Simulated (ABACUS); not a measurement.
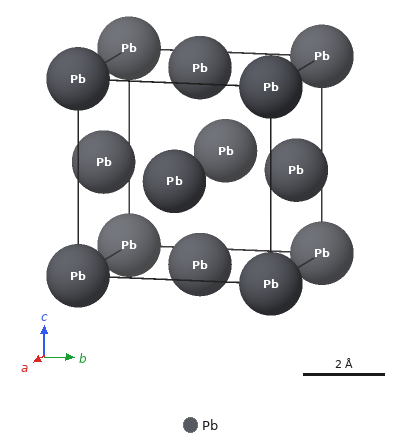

Figure 1. The input geometry (spheres-only view of the cell 4 times as large as that of the calculation, set on its symmetry axes, seen slightly off an axis).

# Run report: Pb, geometry relaxation (part 1 of 2)

- system: Pb (Fm-3m, 1 atom in the cell)
- method: Kohn-Sham DFT of a periodic cell, revPBE, GBRV ultrasoft 1.5 PBE, no spin polarisation (ABACUS 3.10.1)

The structure derives from an entry of the Crystallography Open Database.

## What the program printed
```
ABACUS v3.10.1

               Atomic-orbital Based Ab-initio Computation at UStc

 ------------------------------------------------------------------------------------

 READING GENERAL INFORMATION
                           global_out_dir = OUT.Pb/
                           global_in_card = INPUT
                               pseudo_dir = ./
                              orbital_dir =
                                    DSIZE = 4
                                    GSIZE = 1

 READING UNITCELL INFORMATION
                                    ntype = 1
                  lattice constant (Bohr) = 6.61443
              lattice constant (Angstrom) = 3.50021

 READING ATOM TYPE 1
                               atom label = Pb
                      L=0, number of zeta = 1
                      L=1, number of zeta = 1
                      L=2, number of zeta = 1
             number of atom for this type = 1

                        TOTAL ATOM NUMBER = 1
CARTESIAN COORDINATES ( UNIT =       6.614432328200 Bohr ).
    atom                   x                   y                   z     mag                  vx                  vy                  vz
tauc_Pb1            0.0000000000        0.0000000000        0.0000000000  0.0000        0.0000000000        0.0000000000        0.0000000000

                          Volume (Bohr^3) = 204.627
                             Volume (A^3) = 30.3225

 Lattice vectors: (Cartesian coordinate: in unit of a_0)
                   +0           +0.707107           +0.707107
            +0.707107                  +0           +0.707107
            +0.707107           +0.707107                  +0
 Reciprocal vectors: (Cartesian coordinate: in unit of 2 pi/a_0)
            -0.707107           +0.707107           +0.707107
            +0.707107           -0.707107           +0.707107
            +0.707107           +0.707107           -0.707107
 The esolver type has been set to : ksdft_pw

                PAO radial cut off (Bohr) = 10

 Read in pseudopotential file is pb_pbe_v1.uspp.F.UPF
                     pseudopotential type = US
          exchange-correlation functional = PBE
                 nonlocal core correction = 1
                        valence electrons = 14
                                     lmax = 2
                           number of zeta = 3
                     number of projectors = 6
                           L of projector = 0
                           L of projector = 0
                           L of projector = 1
                           L of projector = 1
                           L of projector = 2
                           L of projector = 2
 XC functional updated to : revpbe
          exchange-correlation functional = REVPBE
     initial pseudo atomic orbital number = 9

 SETUP THE ELECTRONS NUMBER
            electron number of element Pb = 14
      total electron number of element Pb = 14
            AUTOSET number of electrons:  = 14
                           occupied bands = 7
                                   NBANDS = 11
                                   NLOCAL = 9

%%%%%%%%%%%%%%%%%%%%%%%%%%%%%%%%%%%%%%%%%%%%%%%%%%%%%%%%%%%%%%%%%%%%%%%%%%%%%%%%%%%%%%%%%%%%%%%%%%%%%%%%%%
 Warning: the number of valence electrons in pseudopotential > 4 for Pb: [Xe] 4f14 5d10 6s2 6p2
 Pseudopotentials with additional electrons can yield (more) accurate outcomes, but may be less efficient.
 If you're confident that your chosen pseudopotential is appropriate, you can safely ignore this warning.
%%%%%%%%%%%%%%%%%%%%%%%%%%%%%%%%%%%%%%%%%%%%%%%%%%%%%%%%%%%%%%%%%%%%%%%%%%%%%%%%%%%%%%%%%%%%%%%%%%%%%%%%%%

 SETUP THE PLANE WAVE BASIS
 energy cutoff for charge/potential (unit:Ry) = 160
            fft grid for charge/potential = [ 27, 27, 27 ]
                        fft grid division = [ 1, 1, 1 ]
        big fft grid for charge/potential = [ 40, 40, 40 ]
                                     nbxx = 64000
                                     nrxx = 19683

 SETUP PLANE WAVES FOR CHARGE/POTENTIAL
                    number of plane waves = 6879
                         number of sticks = 475

 PARALLEL PW FOR CHARGE/POTENTIAL
     PROC   COLUMNS(POT)             PW
        1            475           6879
 --------------- sum -------------------
        1            475           6879
                            number of |g| = 120
                                  max |g| = 176
                                  min |g| = 0

 energy cutoff for dense charge/potential (unit:Ry) = 320
      fft grid for dense charge/potential = [ 40, 40, 40 ]
                                     nrxx = 64000

 SETUP PLANE WAVES FOR dense CHARGE/POTENTIAL
                    number of plane waves = 19795
                         number of sticks = 955

 PARALLEL PW FOR dense CHARGE/POTENTIAL
     PROC   COLUMNS(POT)             PW
        1            955          19795
 --------------- sum -------------------
        1            955          19795
                            number of |g| = 239
                                  max |g| = 354
                                  min |g| = 0

----------- Double Check Mixing Parameters Begin ------------
mixing_type: broyden
mixing_beta: 0.7
mixing_gg0: 1
mixing_gg0_min: 0.1
mixing_ndim: 8
----------- Double Check Mixing Parameters End ------------

 LATTICE VECTORS: (CARTESIAN COORDINATE: IN UNIT OF A0)
                   +0           +0.707107           +0.707107
            +0.707107                  +0           +0.707107
            +0.707107           +0.707107                  +0
                       right hand lattice = 1
                                   NORM_A = 1
                                   NORM_B = 1
                                   NORM_C = 1
                           ALPHA (DEGREE) = 60
                           BETA  (DEGREE) = 60
                           GAMMA (DEGREE) = 60

 The lattice vectors have been changed (STRU_SIMPLE.cif)

(for optimal symmetric configuration:)
                             BRAVAIS TYPE = 3
                     BRAVAIS LATTICE NAME = 03. Cubic F (face-centered)
                                    ibrav = 3
                                    IBRAV = 3
                                  BRAVAIS = FACE CENTERED CUBIC
                       LATTICE CONSTANT A = 1.41421
Original cell was already a primitive cell.
                        ROTATION MATRICES = 48
              PURE POINT GROUP OPERATIONS = 48
                   SPACE GROUP OPERATIONS = 48
                              POINT GROUP = O_h
               POINT GROUP IN SPACE GROUP = O_h

 SETUP K-POINTS
                                    nspin = 1
                   Input type of k points = Monkhorst-Pack(Gamma)
                                   nkstot = 343
                       right hand lattice = 1
(for reciprocal lattice: )
                             BRAVAIS TYPE = 2
                     BRAVAIS LATTICE NAME = 02. Cubic I (body-centered)
                                    ibrav = 2
                       right hand lattice = 1
(for k-lattice: )
                             BRAVAIS TYPE = 2
                     BRAVAIS LATTICE NAME = 02. Cubic I (body-centered)
                                    ibrav = 2
                       right hand lattice = 1
                        ROTATION MATRICES = 48
                               nkstot_ibz = 20
K-POINTS REDUCTION ACCORDING TO SYMMETRY
     IBZ    DIRECT_X    DIRECT_Y    DIRECT_Z  WEIGHT  ibz2bz
       1  0.00000000  0.00000000  0.00000000  0.0029       0
       2  0.14285714  0.14285714  0.14285714  0.0233       1
       3  0.28571429  0.28571429  0.28571429  0.0233       2
       4  0.42857143  0.42857143  0.42857143  0.0233       3
       5  0.14285714  0.14285714  0.00000000  0.0175       8
       6  0.28571429  0.14285714  0.28571429  0.0700       9
       7  0.42857143  0.28571429  0.42857143  0.0700      10
       8 -0.42857143  0.42857143  0.42857143  0.0700      11
       9  0.42857143  0.28571429  0.28571429  0.0700      12
      10  0.28571429  0.14285714  0.14285714  0.0350      13
      11  0.28571429  0.28571429  0.00000000  0.0175      16
      12  0.42857143  0.42857143  0.14285714  0.0700      17
      13 -0.28571429  0.42857143  0.42857143  0.0700      18
      14 -0.42857143  0.28571429  0.28571429  0.0350      19
      15  0.42857143  0.42857143  0.00000000  0.0175      24
      16 -0.14285714  0.42857143  0.42857143  0.0350      25
      17  0.42857143  0.28571429  0.14285714  0.0700      66
      18 -0.42857143  0.42857143  0.28571429  0.1399      67
      19 -0.42857143  0.42857143  0.14285714  0.0700      74
      20 -0.28571429  0.42857143  0.28571429  0.0700      75

                               nkstot now = 20
[... K-POINTS DIRECT COORDINATES: 20 rows ...]

           k-point number in this process = 5
       minimum distributed K point number = 5
[... stars of the k points ...]

[... K-POINTS CARTESIAN COORDINATES: 5 rows ...]

[... K-POINTS DIRECT COORDINATES: 5 rows ...]

 SETUP PLANE WAVES FOR WAVE FUNCTIONS
     energy cutoff for wavefunc (unit:Ry) = 40
              fft grid for wave functions = [ 27, 27, 27 ]
                    number of plane waves = 1067
                         number of sticks = 139

 PARALLEL PW FOR WAVE FUNCTIONS
     PROC   COLUMNS(POT)             PW
        1            139           1067
 --------------- sum -------------------
        1            139           1067

 SETUP NONLOCAL PSEUDOPOTENTIALS IN PLANE WAVE BASIS
 Pb non-local projectors:
 projector 1 L=0
 projector 2 L=0
 projector 3 L=1
 projector 4 L=1
 projector 5 L=2
 projector 6 L=2
      TOTAL NUMBER OF NONLOCAL PROJECTORS = 18

 Init Non-Local PseudoPotential table :
 Init Non-Local-Pseudopotential done.

                                     npwx = 893

 Make real space PAO into reciprocal space.
       max mesh points in Pseudopotential = 789
     dq(describe PAO in reciprocal space) = 0.01
                                    max q = 1272

 number of pseudo atomic orbitals for Pb is 3
WARNING: norm of atomic wavefunction # 3 of atomic type Pb is 0.999412, renormalized

 -------------------------------------------
 STEP OF RELAXATION : 1
 -------------------------------------------
                                 init_chg = atomic

 PW ALGORITHM --------------- ION=   1  ELEC=   1--------------------------------

 Notice: Threshold on eigenvalues was too large.
 hsover_error=0.14 > DRHO=0.00168677
 Origin diag ethr = 0.01
 New diag ethr = 1.20484e-05

 Density error is 0.00172266170496
                          Error Threshold = 1.20483672394e-05
----------------------------------------------------------
     Energy           Rydberg                 eV
----------------------------------------------------------
 E_KohnSham     -164.2110368654      -2234.2057758569
 E_Harris       -164.5177019929      -2238.3781689698
 E_Fermi        0.8359423672         11.3735793938
----------------------------------------------------------

 PW ALGORITHM --------------- ION=   1  ELEC=   2--------------------------------

 Density error is 9.86365766762e-05
                          Error Threshold = 1.2304726464e-05
----------------------------------------------------------
     Energy           Rydberg                 eV
----------------------------------------------------------
 E_KohnSham     -164.2113536659      -2234.2100861492
 E_Harris       -164.2191114318      -2234.3156359688
 E_Fermi        0.8319364043         11.3190754719
----------------------------------------------------------

 PW ALGORITHM --------------- ION=   1  ELEC=   3--------------------------------

 Density error is 1.14383193832e-05
                          Error Threshold = 7.04546976258e-07
----------------------------------------------------------
     Energy           Rydberg                 eV
----------------------------------------------------------
 E_KohnSham     -164.2113608608      -2234.2101840409
 E_Harris       -164.2254589373      -2234.4019982122
 E_Fermi        0.8315444882         11.3137431799
----------------------------------------------------------

 PW ALGORITHM --------------- ION=   1  ELEC=   4--------------------------------

 Density error is 6.3719800316e-08
                          Error Threshold = 8.17022813085e-08
----------------------------------------------------------
     Energy           Rydberg                 eV
----------------------------------------------------------
 E_KohnSham     -164.2113619084      -2234.2101982950
 E_Harris       -164.2104287530      -2234.1975020644
 E_Fermi        0.8311924146         11.3089529724
----------------------------------------------------------

 PW ALGORITHM --------------- ION=   1  ELEC=   5--------------------------------

 Density error is 6.39680415111e-09
                          Error Threshold = 4.55141430828e-10
----------------------------------------------------------
     Energy           Rydberg                 eV
----------------------------------------------------------
 E_KohnSham     -164.2113619761      -2234.2101992156
 E_KS(sigma->0) -164.2112380203      -2234.2085127104
 E_Harris       -164.2118511887      -2234.2168552948
 E_band         -2.3057837812        -31.3717977800
 E_one_elec     -30.9485245306       -421.0762783095
 E_Hartree      26.2685667924        357.4021866707
 E_xc           -63.4640362943       -863.4725116819
 E_Ewald        -96.0671200320       -1307.0602228847
 E_entropy(-TS) -0.0002479116        -0.0033730103
 E_descf        0.0000000000         0.0000000000
 E_exx          0.0000000000         0.0000000000
 E_Fermi        0.8312057580         11.3091345198
----------------------------------------------------------

 charge density convergence is achieved
 final etot is -2234.2101992 eV
 EFERMI = 11.30913452 eV

 STATE ENERGY(eV) AND OCCUPATIONS    NSPIN == 1
[... levels at 5 further k points ...]

------------------------------------------------------------------------------------------
 TOTAL-FORCE (eV/Angstrom)
------------------------------------------------------------------------------------------
                       Pb1         0.0000000000         0.0000000000         0.0000000000
------------------------------------------------------------------------------------------

----------------------------------------------------------------
 TOTAL-STRESS (KBAR)
----------------------------------------------------------------
        38.4747411172         0.0000000000        -0.0000000000
        -0.0000000000        38.4747411172         0.0000000000
         0.0000000000        -0.0000000000        38.4747411172
----------------------------------------------------------------
 TOTAL-PRESSURE: 38.474741 KBAR

 Largest gradient in force is 0.000000 eV/A.
 Threshold is 0.020000 eV/A.

 Largest gradient in stress is 38.474741 kbar.
 Threshold is 1.000000 kbar.
```

Launch command: `OMP_NUM_THREADS=1 mpirun -np 4 abacus > log`.
